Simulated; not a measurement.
**Ta3Si: single-point calculation (part 2 of 2)**

Continued. System: Ta3Si (P4₂/n, 32 atoms in the cell). Method: DFT PBE, scalar-relativistic, plane waves, PAW, no spin polarisation; cutoff 420 eV, 2×2×4 k-mesh, Gaussian smearing of 0.1 eV. The structure derives from a Materials Project entry. It belongs to a series of runs on one base structure; here: structure listed in a database for this formula (P4_2/n, No. 86).

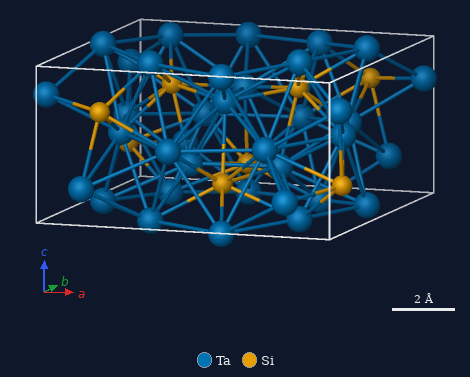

Figure 1. The structure (ball-and-stick view of the cell of the calculation, seen slightly off an axis).

### Output, continued
```
  k-point 0: bands = ["-50.1778", "-50.1731", "-50.1587", "-50.1564", "-50.1530", "-50.1530", "-50.1516", "-50.1516", "-50.0514", "-50.0456", "-50.0277", "-50.0241", "-49.9967", "-49.9967", "-49.9834", "-49.9834", "-49.9685", "-49.9610", "-49.9558", "-49.9558", "-49.9383", "-49.9368", "-49.9368", "-49.9356", "-17.0288", "-17.0176", "-16.9728", "-16.9553", "-16.9516", "-16.9500", "-16.9418", "-16.9418", "-16.9415", "-16.9241", "-16.9241", "-16.9035", "-16.8871", "-16.8825", "-16.8724", "-16.8724",
      "-16.8345", "-16.8158", "-16.8158", "-16.8129", "-16.8129", "-16.8014", "-16.7847", "-16.7759", "-16.7558", "-16.7541", "-16.7541", "-16.7002", "-16.6908", "-16.6736", "-16.6579", "-16.6579", "-16.6471", "-16.5937", "-16.5937", "-16.5555", "-16.5247", "-16.5224", "-16.5224", "-16.5118", "-16.5108", "-16.5015", "-16.5015", "-16.4950", "-16.4882", "-16.4682", "-16.4644", "-16.4644", "-16.4633", "-16.4536", "-16.4536", "-16.4401", "-16.4084", "-16.3644", "-16.3465", "-16.3415",
      "-16.3415", "-16.3414", "-16.3272", "-16.3099", "-16.3099", "-16.2983", "-16.2983", "-16.2498", "-16.1499", "-16.1475", "-16.1475", "-16.1433", "-16.1433", "-16.1110", "-16.0560", "-16.0560", "6.7346", "7.9155", "8.1781", "8.1781", "8.3888", "8.6380", "8.6380", "9.2952", "11.3392", "11.5970", "11.6638", "11.9804", "11.9804", "12.4729", "12.6552", "12.6552", "13.2912", "13.3167", "13.3167", "13.4082", "13.4683", "13.4683", "13.4996", "13.6830",
      "13.8588", "14.0301", "14.0301", "14.1072", "14.1578", "14.3398", "14.5515", "14.5515", "14.5667", "14.5667", "14.6322", "14.7018", "14.8619", "14.9447", "15.0706", "15.0706", "15.0710", "15.1532", "15.2045", "15.4023", "15.4193", "15.4435", "15.4435", "15.4436", "15.4436", "15.4771", "15.5205", "15.5205", "15.5962", "15.6988", "15.7622", "15.7871", "15.8989", "15.8989", "16.0621", "16.0621", "16.0799", "16.0799", "16.2090", "16.3103",
      "16.3302", "16.4121", "16.6577", "16.6803", "16.8176", "16.9436", "17.0355", "17.1716", "17.1716", "17.2533", "17.4663", "17.5053", "17.6583", "17.6583", "17.6997", "17.9305", "18.0660", "18.0660", "18.0663", "18.0663", "18.2666", "18.3706", "18.5370", "18.6438", "18.6675", "18.7832", "18.8776", "18.8776", "19.3044", "19.5994", "19.6543", "19.6543", "19.6920", "19.7555", "19.7555", "19.7733", "19.7964", "19.7964", "19.8324", "19.9836",
      "19.9836", "20.2097", "20.4205", "20.4205", "20.4611", "20.4797", "20.5413"]
  k-point 1: bands = ["-50.1754", "-50.1721", "-50.1599", "-50.1583", "-50.1532", "-50.1532", "-50.1513", "-50.1513", "-50.0468", "-50.0421", "-50.0291", "-50.0272", "-49.9922", "-49.9922", "-49.9828", "-49.9828", "-49.9671", "-49.9607", "-49.9585", "-49.9585", "-49.9406", "-49.9394", "-49.9394", "-49.9391", "-17.0236", "-17.0066", "-16.9974", "-16.9974", "-16.9833", "-16.9778", "-16.9757", "-16.9632", "-16.9415", "-16.9057", "-16.9057", "-16.8823", "-16.8598", "-16.8514", "-16.8514", "-16.8416",
      "-16.8333", "-16.8089", "-16.8089", "-16.7962", "-16.7930", "-16.7930", "-16.7863", "-16.7744", "-16.7657", "-16.7657", "-16.7620", "-16.7150", "-16.6991", "-16.6787", "-16.6756", "-16.6756", "-16.6245", "-16.6083", "-16.6083", "-16.5627", "-16.5523", "-16.5523", "-16.5286", "-16.5285", "-16.5062", "-16.4793", "-16.4793", "-16.4777", "-16.4770", "-16.4585", "-16.4531", "-16.4398", "-16.4398", "-16.4349", "-16.4071", "-16.4071", "-16.3941", "-16.3679", "-16.3550", "-16.3408",
      "-16.3408", "-16.3396", "-16.3277", "-16.3277", "-16.3111", "-16.2730", "-16.2730", "-16.2502", "-16.2005", "-16.2005", "-16.1806", "-16.1674", "-16.1084", "-16.1084", "-16.0761", "-16.0761", "7.1558", "8.2231", "8.4317", "8.4317", "8.5932", "8.8273", "8.8273", "9.1122", "11.5933", "11.6779", "11.7423", "11.7423", "11.7434", "12.1228", "12.3804", "12.3804", "12.4931", "12.7489", "12.9855", "12.9855", "13.0997", "13.2982", "13.2982", "13.3889",
      "13.6551", "13.8444", "13.8444", "13.9729", "14.1002", "14.4188", "14.5326", "14.5326", "14.6539", "14.6893", "14.6893", "14.7261", "14.7734", "14.9075", "15.0752", "15.2056", "15.2056", "15.2246", "15.2329", "15.3191", "15.3191", "15.4505", "15.4885", "15.4885", "15.4970", "15.6137", "15.6559", "15.6559", "15.7703", "15.7871", "15.8440", "15.9023", "15.9023", "15.9588", "16.0318", "16.0926", "16.0926", "16.2177", "16.2920", "16.3976",
      "16.3976", "16.5403", "16.5969", "16.6740", "16.8292", "16.9446", "16.9446", "16.9672", "17.2729", "17.2995", "17.3373", "17.3517", "17.4541", "17.6800", "17.7777", "17.7777", "18.0294", "18.0294", "18.1082", "18.4372", "18.4451", "18.4451", "18.7408", "18.7737", "18.7737", "18.8612", "18.8954", "19.0201", "19.2134", "19.2134", "19.4446", "19.6328", "19.6502", "19.6502", "19.7717", "19.7807", "19.8670", "19.9045", "19.9045", "20.1410",
      "20.1592", "20.1592", "20.2277", "20.2277", "20.4184", "20.4587", "20.4587"]
  k-point 2: bands = ["-50.1716", "-50.1716", "-50.1611", "-50.1611", "-50.1533", "-50.1533", "-50.1509", "-50.1509", "-50.0365", "-50.0365", "-50.0344", "-50.0344", "-49.9857", "-49.9857", "-49.9830", "-49.9830", "-49.9626", "-49.9626", "-49.9626", "-49.9626", "-49.9432", "-49.9432", "-49.9418", "-49.9418", "-17.0261", "-17.0261", "-17.0251", "-17.0251", "-16.9893", "-16.9893", "-16.9637", "-16.9637", "-16.9167", "-16.9167", "-16.9036", "-16.9036", "-16.8636", "-16.8636", "-16.8491", "-16.8491",
      "-16.8342", "-16.8342", "-16.8113", "-16.8113", "-16.7727", "-16.7727", "-16.7441", "-16.7441", "-16.7107", "-16.7107", "-16.7085", "-16.7085", "-16.6806", "-16.6806", "-16.6716", "-16.6716", "-16.6657", "-16.6657", "-16.5994", "-16.5994", "-16.5601", "-16.5601", "-16.5485", "-16.5485", "-16.4829", "-16.4829", "-16.4827", "-16.4827", "-16.4564", "-16.4564", "-16.4454", "-16.4454", "-16.4081", "-16.4081", "-16.3780", "-16.3780", "-16.3763", "-16.3763", "-16.3631", "-16.3631",
      "-16.3553", "-16.3553", "-16.3275", "-16.3275", "-16.2742", "-16.2742", "-16.2584", "-16.2584", "-16.2123", "-16.2123", "-16.2031", "-16.2031", "-16.1080", "-16.1080", "-16.0974", "-16.0974", "8.1796", "8.1796", "8.7743", "8.7743", "8.7915", "8.7915", "9.0444", "9.0444", "11.1483", "11.1483", "11.3363", "11.3363", "11.9310", "11.9310", "12.2224", "12.2224", "12.5094", "12.5094", "12.8882", "12.8882", "12.9313", "12.9313", "13.3947", "13.3947",
      "13.7807", "13.7807", "13.7832", "13.7832", "14.0674", "14.0674", "14.2429", "14.2429", "14.5757", "14.5757", "14.6865", "14.6865", "14.7323", "14.7323", "14.8777", "14.8777", "14.9328", "14.9328", "15.2569", "15.2569", "15.4206", "15.4206", "15.5623", "15.5623", "15.5773", "15.5773", "15.7018", "15.7018", "15.9088", "15.9088", "16.0027", "16.0027", "16.0980", "16.0980", "16.1327", "16.1327", "16.3485", "16.3485", "16.4136", "16.4136",
      "16.5042", "16.5042", "16.6865", "16.6865", "16.7315", "16.7315", "16.8873", "16.8873", "17.1671", "17.1671", "17.5296", "17.5296", "17.7320", "17.7320", "17.9339", "17.9339", "18.0501", "18.0501", "18.1791", "18.1791", "18.5510", "18.5510", "18.7807", "18.7807", "19.0607", "19.0607", "19.1315", "19.1315", "19.3457", "19.3457", "19.5105", "19.5105", "19.5403", "19.5403", "19.6421", "19.6421", "19.7823", "19.7823", "19.8641", "19.8641",
      "20.1267", "20.1267", "20.3012", "20.3012", "20.3700", "20.3700", "20.5016"]
  k-point 8: bands = ["-50.1721", "-50.1707", "-50.1623", "-50.1597", "-50.1526", "-50.1526", "-50.1520", "-50.1520", "-50.0359", "-50.0359", "-50.0349", "-50.0349", "-49.9857", "-49.9856", "-49.9836", "-49.9826", "-49.9636", "-49.9623", "-49.9623", "-49.9616", "-49.9432", "-49.9432", "-49.9432", "-49.9406", "-17.0141", "-17.0141", "-17.0095", "-17.0095", "-16.9995", "-16.9649", "-16.9503", "-16.9434", "-16.9434", "-16.9433", "-16.9416", "-16.9416", "-16.9287", "-16.9135", "-16.8748", "-16.8375",
      "-16.8132", "-16.7785", "-16.7744", "-16.7742", "-16.7742", "-16.7471", "-16.7471", "-16.7376", "-16.7368", "-16.7279", "-16.7229", "-16.6688", "-16.6688", "-16.6680", "-16.6438", "-16.6438", "-16.6327", "-16.6327", "-16.6190", "-16.6190", "-16.6136", "-16.5668", "-16.5585", "-16.5332", "-16.5332", "-16.5083", "-16.4854", "-16.4854", "-16.4652", "-16.4609", "-16.4443", "-16.4063", "-16.4059", "-16.4059", "-16.3945", "-16.3824", "-16.3824", "-16.3736", "-16.3709", "-16.3577",
      "-16.3560", "-16.3560", "-16.3249", "-16.3249", "-16.3074", "-16.2540", "-16.2540", "-16.2417", "-16.2148", "-16.2063", "-16.1995", "-16.1995", "-16.1119", "-16.1045", "-16.1035", "-16.0936", "8.3203", "8.4938", "8.5714", "8.6927", "8.6927", "8.7304", "8.9473", "8.9473", "11.3800", "11.3800", "11.3911", "11.4350", "11.6608", "11.8068", "11.8068", "12.1297", "12.3538", "12.8776", "12.8776", "12.9785", "13.2002", "13.2002", "13.3147", "13.4675",
      "13.5795", "13.7683", "13.7683", "13.9367", "13.9367", "14.1969", "14.2296", "14.3776", "14.3776", "14.4347", "14.6891", "14.7278", "14.8640", "14.8640", "14.9478", "14.9736", "14.9736", "15.0539", "15.0539", "15.1739", "15.1788", "15.2282", "15.3897", "15.6736", "15.6736", "15.6949", "15.7472", "15.7885", "15.8225", "15.8271", "15.8271", "15.9679", "16.0537", "16.1621", "16.2675", "16.3647", "16.3647", "16.3853", "16.3853", "16.4836",
      "16.5039", "16.7158", "16.7207", "16.7550", "16.7550", "16.8219", "16.8396", "16.9866", "16.9866", "17.2820", "17.4020", "17.4020", "17.5543", "17.6583", "17.7744", "17.7744", "17.8165", "17.9125", "18.1147", "18.3471", "18.3471", "18.7018", "18.7018", "18.8081", "18.8999", "18.9782", "18.9782", "19.0499", "19.0919", "19.2898", "19.2898", "19.4890", "19.6081", "19.6081", "19.6259", "19.6699", "19.6699", "19.6830", "19.8360", "19.9379",
      "19.9957", "19.9957", "20.0321", "20.0321", "20.5198", "20.6377", "20.7121"]
```

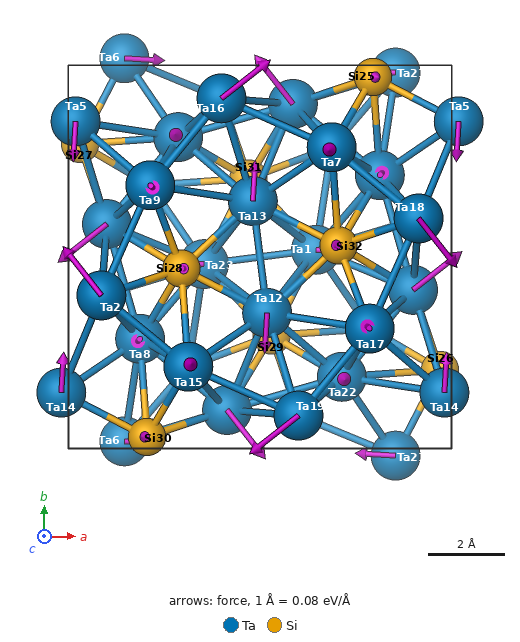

Figure 2. Forces on the atoms as pink arrows (ball-and-stick view of the cell of the calculation, along the c axis; atoms are numbered from 1 in the order of the input). The largest act on Ta2, Ta4, Ta10, Ta16, Ta18, Ta19 and 2 more (0.14 eV/Å); Ta1, Ta3, Ta5, Ta6, Ta7, Ta8 and 10 more (0.09 eV/Å). The geometry is not a stationary point of this energy.

Timing: the PBE single point behind this (32 atoms in its input) took 11 s (wall time) on 4 threads of Intel Xeon 6975P-C (Granite Rapids), with a peak memory of 2.7 GiB. Command: `dft run input.yaml --threads 4 --pin off --max-ram 10240MiB --backend cpu --events-out ev --progress --plain --runs-dir out`. The host was shared, so the time is rough. The program was a development build.
